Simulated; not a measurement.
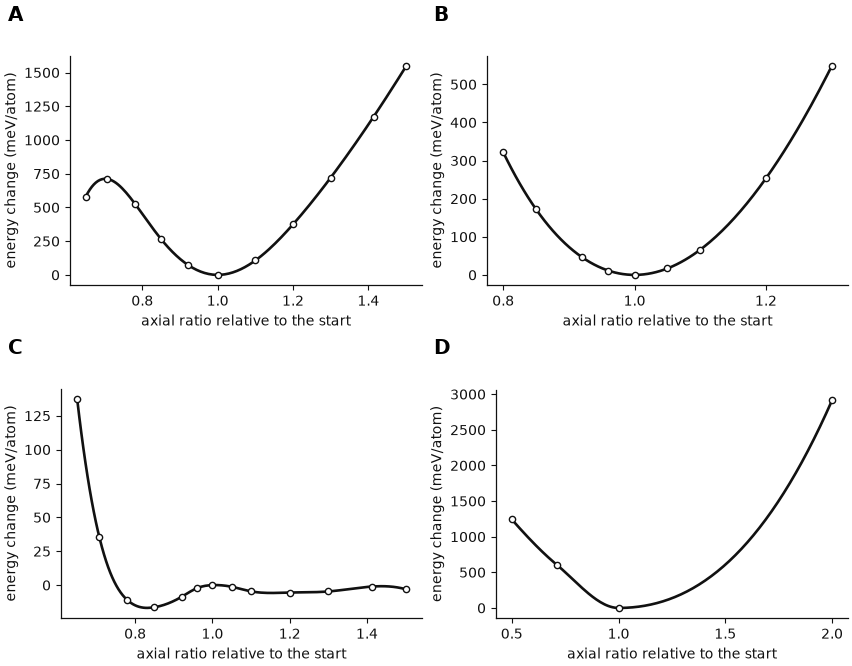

Each panel shows the energy change against relative axial ratio for one of these solids: Al₂O₃, R3m (No. 160), 9.0 Å³/atom, path axial; Ir, Fm-3m (No. 225), 14.1 Å³/atom, path tetragonal; Sn, Im-3m (No. 229), 27.2 Å³/atom, path tetragonal; TiAl₃, Pm-3m (No. 221), 15.5 Å³/atom, path trigonal.

Computed with an electronic-structure code: deformation of a crystal at fixed volume, lengths along the axis scaled against those across it, fractional coordinates fixed, by plane-wave density functional theory with PAW datasets, free energies less that of the undisturbed cell, pressure positive in compression; scalar-relativistic. Level: r2SCAN, no spin polarisation.

### Match the panels to the solids.

A is Ir (energy change from 0 meV/atom to 1546 meV/atom); B is Al₂O₃ (energy change from 0 meV/atom to 547 meV/atom); C is Sn (energy change from −16 meV/atom to 137 meV/atom); D is TiAl₃ (energy change from 0 meV/atom to 2913 meV/atom).

For Al₂O₃, limits of the calculation: the atomic fractions, and in a volume scan the shape, are frozen while scaling, which makes layered, chain and framework solids too stiff.

For Ir, limits of the calculation: reference crystal is not relaxed.

For Sn, limits of the calculation: reference crystal is not relaxed.

Cost: 36 of the runs behind this (r2SCAN single point) took 8.5 to 76 s of wall time each (median 26 s), on one thread of various AMD EPYC and Intel Xeon processors. Launch command: `dft run input.yaml --threads 1 --pin off --max-ram 2560MiB --backend cpu --events-out ev --progress --plain --runs-dir out`. The hosts were shared with other jobs. The program was a development build.
